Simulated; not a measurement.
# A series of single points on NbIr3

System: NbIr3 (Pm-3m, 4 atoms in the cell).
Method: Kohn-Sham DFT of a periodic cell, PBE, built-in PAW, no spin polarisation.

The 5 runs differ only in the geometry, by an even scaling of the cell at fixed fractional positions. The structure derives from an entry of the Crystallography Open Database.

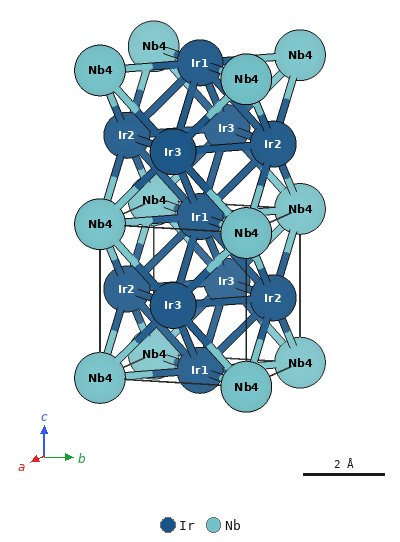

Figure 1. The structure of run 3 (ball-and-stick view of the cell of the calculation, repeated 1 × 1 × 2, seen slightly off an axis; atoms are numbered from 1 in the order of the input).

## Input of run 3
```yaml
crystal:
  lattice:
    - [3.893, 0.0, 0.0]
    - [0.0, 3.893, 0.0]
    - [0.0, 0.0, 3.893]
  atoms:
    - { symbol: Ir, position: [0.5, 0.5, 0.0] }
    - { symbol: Ir, position: [0.5, 0.0, 0.5] }
    - { symbol: Ir, position: [0.0, 0.5, 0.5] }
    - { symbol: Nb, position: [0.0, 0.0, 0.0] }
hamiltonian:
  xc: pbe
  pseudopotentials: { kind: paw }
kpoints:
  mp_grid: { grid: [7, 7, 7] }
scf:
  occupations: { method: fermi_dirac, width: 0.05 }
output:
  forces: true
  stress: true
  eigenvalues: true
```

Command:
```bash
dft run input.yaml --threads 2 --pin off --max-ram 5120MiB --backend cpu --events-out ev --progress --plain --runs-dir out
```

Run 2 differs from it as follows:
```diff
-    - [3.893, 0.0, 0.0]
-    - [0.0, 3.893, 0.0]
-    - [0.0, 0.0, 3.893]
+    - [3.8403854421, 0.0, 0.0]
+    - [0.0, 3.8403854421, 0.0]
+    - [0.0, 0.0, 3.8403854421]
```

## Results, with one run withheld

```tsv
run	volume per atom (Å³)	free energy per atom, from the lowest run given (meV)	pressure (GPa)
1	13.865	111.88	32.12
2	14.160	?	?
3	14.750	7.11	7.22
4	15.045	0.00	0.63
5	15.635	18.94	−10.49
```

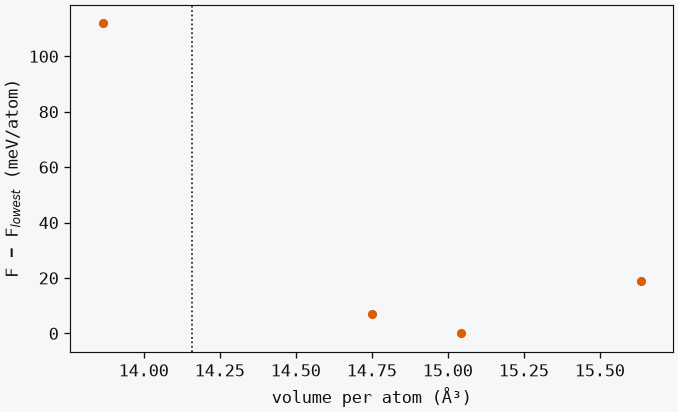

Figure 2. Free energy per atom of the runs given; the dotted line marks run 2.

Estimate the energy of run 2 from the others.

A quadratic polynomial in V^(−2/3) (the Birch–Murnaghan form), fitted to the 4 runs given, misses them by at most 0.14 meV per atom. With x = V^(−2/3) − 0.16589 Å⁻², it reads F = 5.1003 + 5176.1 x + 1.2595e+06 x² (meV per atom). At run 2 it gives 61.83 meV per atom, and the run itself gives 61.44. The slope of the fit gives a pressure −dF/dV of 22.79 GPa there, and the run prints 22.87 GPa. The two needn't agree exactly: the fit is approximate, and the printed stress is taken on a finite basis. The fit has its minimum at 15.080 Å³ per atom, where V d²F/dV² gives 319 GPa: the bulk modulus at this level, since symmetry fixes the shape and the positions.

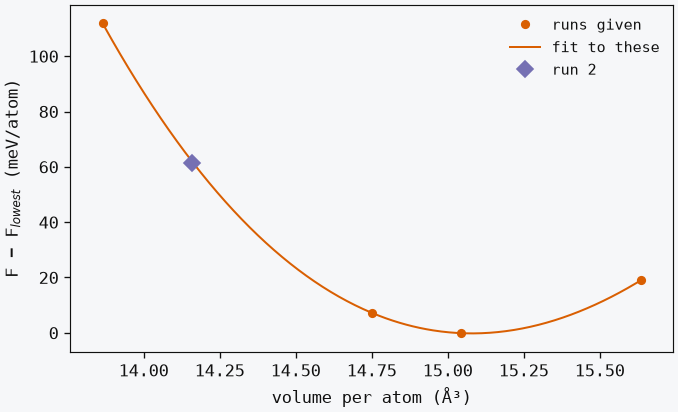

Figure 3. The fit and the withheld run.

## Output, shortened to warnings, some set-up lines, iterations and results (run 2)
```
Basis set: ecut = 420 eV, 1141 PW (Γ), exchange–correlation on 54×54×54 points (8 copies of the dense FFT grid, shifted against one another)
Symmetry: 48 space group operations
k-points: 20 of 343
Initial density: superposition of atomic densities (neutral atoms: chi_scale 0, normalization atom), corrected by the library's trained network
[...]
SCF iter   1: F=—  HF=-40360.456527 eV  |F-HF|=—  |Δ(HF+E_count)|=         —  Δρ=9.04e-3  dr2=8.75e-2  ethr=1.77e-3  ⟨swp⟩=6.0  Hψ=2649  notcnv=0
SCF iter   2: F=—  HF=-40360.451003 eV  |F-HF|=—  |Δ(HF+E_count)|=   5.52e-3  Δρ=4.77e-3  dr2=2.57e-2  ethr=1.37e-4  ⟨swp⟩=1.1  Hψ=945  notcnv=0  defer=1
SCF iter   3: F=—  HF=-40360.448147 eV  |F-HF|=—  |Δ(HF+E_count)|=   2.86e-3  Δρ=5.33e-4  dr2=1.69e-4  ethr=4.01e-5  ⟨swp⟩=1.8  Hψ=890  notcnv=0  defer=1
SCF iter   4: F=—  HF=-40360.448150 eV  |F-HF|=—  |Δ(HF+E_count)|=   2.34e-6  Δρ=7.73e-5  dr2=2.00e-6  ethr=2.64e-7  ⟨swp⟩=2.0  Hψ=1048  notcnv=0  defer=1
SCF iter   5: F=—  HF=-40360.448169 eV  |F-HF|=—  |Δ(HF+E_count)|=   1.94e-5  Δρ=1.79e-5  dr2=2.65e-7  ethr=3.13e-9  ⟨swp⟩=2.0  Hψ=1143  notcnv=0  defer=1
SCF iter   6: F=-40360.448169 eV  HF=-40360.448169 eV  |F-HF|=1.38e-9  |Δ(HF+E_count)|=   1.72e-8  Δρ=2.50e-6  dr2=2.98e-9  ethr=1.56e-10  ⟨swp⟩=7.0  Hψ=2648  notcnv=0
SCF 1 converged in 6 iterations: F = -40360.448169 eV  dr2 = 2.98e-9
SCF converged after 6 iterations
Free energy (F): -40360.448169 eV
Harris-Foulkes:  -40360.448169 eV  (|F-HF|=1.38e-9)
Internal energy: -40360.441308 eV  (E = F + TS)
E sigma→0 (E₀):  -40360.444738 eV
Entropy (-TS):   -0.006861 eV (-1.715 meV/atom)
Fermi energy:    25.297147 eV
--- Per-component energies (eV) ---
  E_band       = -252.315994
  E_kinetic    = 2274.360569
  E_local      = -3840.312062  (includes V_loc(G=0)·N_el)
  E_nonlocal   = 335.736616
  E_hartree    = 1451.180752
  E_xc         = -985.079913
  E_vxc        = -1120.804730  (∫ρ·V_xc dr)
  E_paw        = -30743.766360  (= ΣΔE_a)
  E_vpaw       = -803.659786  (= ΣTr[D̂ρ^β])
  E_aug_tail   = 0.000177  (compensation charges beyond the density's cutoff)
  E_ewald      = -8852.561087
  E_smearing   = -0.006861  (= −TS)
  E_closure    = 0.000000  (closes the sum)
  Σ components = -40360.448169   (vs F -40360.448169, Δ=0.00e0)
--- Forces (eV/Å), atoms counted from 1 ---
  atom   1  Ir     0.00000000     0.00000000     0.00000000
  atom   2  Ir     0.00000000    -0.00000000    -0.00000000
  atom   3  Ir     0.00000000     0.00000000    -0.00000000
  atom   4  Nb     0.00000000     0.00000000     0.00000000
  max |Σ_I F_I| component: 2.05e-28 eV/Å
--- Stress (GPa, compression-positive) ---
       22.867921      -0.000000       0.000000
        0.000000      22.867921       0.000000
        0.000000       0.000000      22.867921
  P = ⅓ Tr σ = 22.8679 GPa (228.679 kbar)
```

Notes: Spin–orbit coupling is left out, which matters for Ir.

Cost: 5 timed runs behind this (PBE single point; inputs of 4 atoms) took 1.2 to 1.7 s of wall time each (median 1.2 s), on 2 threads of Arm Neoverse V1. The hosts were shared, and the program was a development build.
